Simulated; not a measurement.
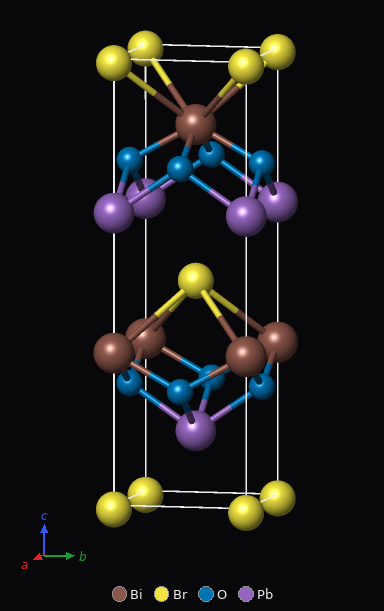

Shown here is a ball-and-stick view of the crystal, taken slightly off an axis. The lines enclose the conventional unit cell; boundary atoms appear with their images.

**Determine the stoichiometry.**

BiPbBrO$_{2}$. The cell holds 2 Bi, 2 Pb, 2 Br, 4 O, counting shared atoms by their share.

**What kind of lattice is this?**

Body-centred tetragonal.

**Space group?**

I4mm (No. 107), with Bi on 2a, Br on 2a, O on 4b and Pb on 2a.

Origin of the cell: a structure listed in the Materials Project. Earlier steps of the study, as a rule a relaxation of our own, may have changed the cell and positions, so they can lie some per cent off the listed ones. The program was used for an electronic-structure calculation on it.

Cost: the PBE single point behind this (5 atoms in its input) took 6.1 s (wall time) on 8 threads of Arm Neoverse V2, with a peak memory of 0.63 GiB. The host was shared, and the program was a development build.
